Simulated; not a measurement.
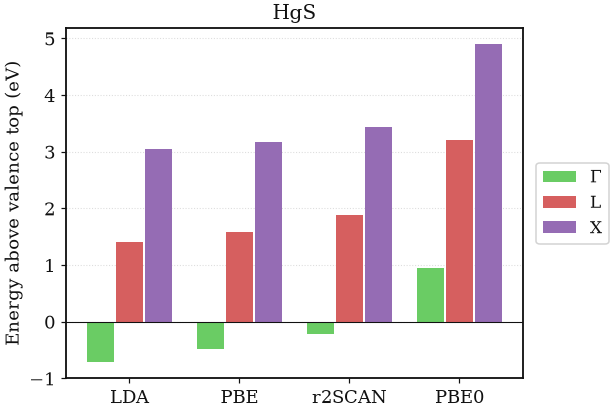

Lowest conduction level at each named k point, counted from the valence-band top at Γ, by several methods on one cell of zincblende HgS, space group F-43m (No. 216), 2 atoms in the primitive cell, relaxed with r2SCAN; cubic a = 5.930 Å. All runs are without spin-orbit coupling and carry no moments. A negative value at Γ means that the s-like level, then filled, lies under the p-like triplet: the bands are inverted and there is no gap.

| method | program | Γ (eV) | L (eV) | X (eV) |
| --- | --- | --- | --- | --- |
| LDA | unnamed code | −0.72 | 1.40 | 3.04 |
| PBE | unnamed code | −0.49 | 1.59 | 3.18 |
| r2SCAN | unnamed code | −0.21 | 1.88 | 3.44 |
| PBE0 | unnamed code | 0.95 | 3.20 | 4.90 |

Question: Estimate the HSE06 values. It was run as: HSE06, built-in PAW set, 6×6×6 k mesh, 420 eV cutoff, Fermi-Dirac smearing of 0.02 eV.

Answer: HSE06 screens off the long-range part of PBE0's exact exchange, so it lies between PBE and PBE0, here 0.59 eV under PBE0 at Γ. HSE06 gives 0.36 eV at Γ, 2.53 eV at L and 4.20 eV at X, which is +0.85 eV from PBE at Γ.

Question: Which methods leave a gap at Γ?

Answer: HSE06 (0.36 eV) and PBE0 (0.95 eV); under LDA, PBE and r2SCAN the bands are inverted and the gap is closed.

Question: Does HSE06 shift these levels rigidly from PBE?

Answer: The shifts are +0.85 eV at Γ, +0.94 eV at L and +1.02 eV at X, and at points that aren't plotted +1.04 eV (U) and +1.17 eV (W): over the named points that both runs hold, a spread of 0.32 eV on a mean of 1.00 eV, so one shift describes them only roughly.

Settings. LDA: built-in PAW set, 8×8×8 k mesh, 420 eV cutoff, Fermi-Dirac smearing of 0.02 eV. PBE: built-in PAW set, 8×8×8 k mesh, 420 eV cutoff, Fermi-Dirac smearing of 0.02 eV. r2SCAN: built-in PAW set, 8×8×8 k mesh, 500 eV cutoff, Fermi-Dirac smearing of 0.02 eV. PBE0: built-in PAW set, 6×6×6 k mesh, 420 eV cutoff, fixed occupations.

Spin-orbit coupling is left out, which matters for Hg. The usual form of HgS is cinnabar. LDA, r2SCAN, HSE06 and PBE0: the PAW data sets were made with another functional. HSE06 and PBE0: the k mesh is thin for exact exchange. Whether the bands of zincblende HgS are inverted is disputed; GW and measurements point to a positive gap.

Wall time of the runs with 2 atoms in the input: PBE single point, 1.1 s on 4 threads; r2SCAN single point, 1.4 s on 4 threads; LDA single point, 1.7 s on 2 threads; HSE06 single point, 14 s on 4 threads; PBE0 single point, 53 s on 2 threads. They ran on AMD EPYC 9R45 (Zen 5) or Arm Neoverse V1. Launch command of the longest: `dft run input.yaml --threads 2 --pin off --max-ram 2211MiB --backend cpu --events-out ev --progress --plain --runs-dir out`. The times give a sense of scale, and aren't a controlled comparison. The hosts were shared with other jobs. The program was a development build.
